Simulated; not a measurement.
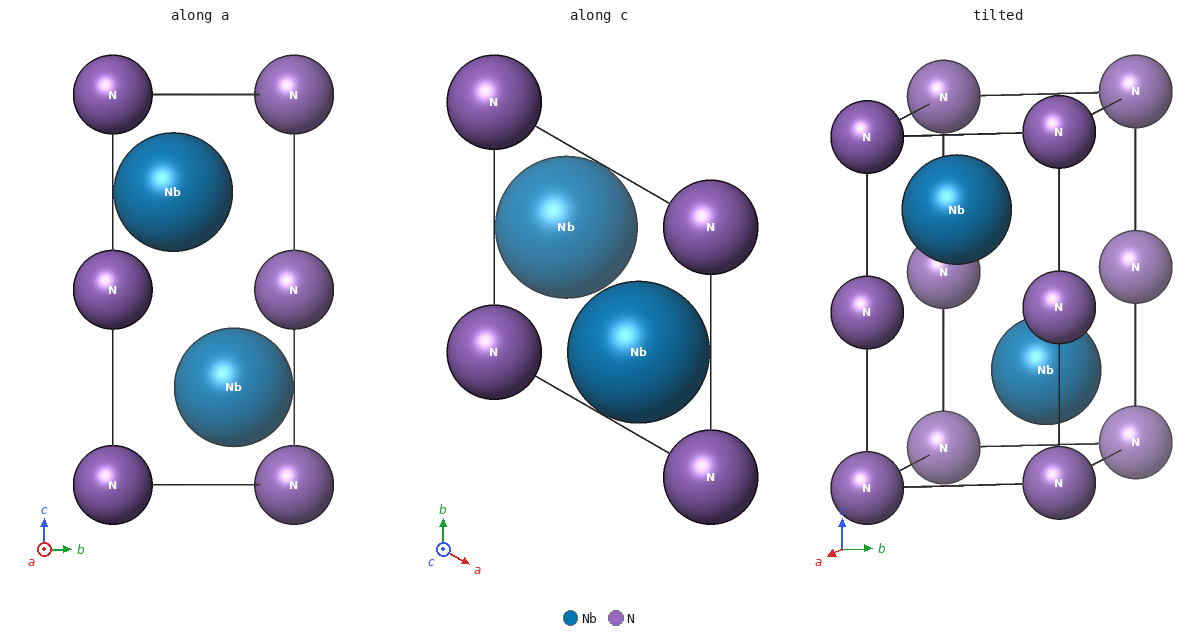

Shown here is a spheres-only view of the crystal, taken along the a axis, along the c axis and slightly off an axis. The conventional unit cell is drawn as a box.

Q: What composition does the cell have?

A: NbN. The cell holds 2 Nb, 2 N, counting shared atoms by their share.

Q: Which Bravais lattice does it have?

A: Primitive hexagonal.

Q: Which of the 230 space groups is it?

A: P6_3/mmc (No. 194), with Nb on 2c and N on 2a.

Q: Which textbook structure type do you recognise?

A: Anti-NiAs type.

The initial geometry was a structure as deposited in the Crystallography Open Database. The cell was then strained or its atoms displaced on purpose. A calculation with the program used it as input.

The PBE phonon run behind this took 3.7 min on one thread of Intel Xeon Platinum 8488C (Sapphire Rapids), with a peak memory of 2 GiB. The host was shared with other jobs. The program was a development build.
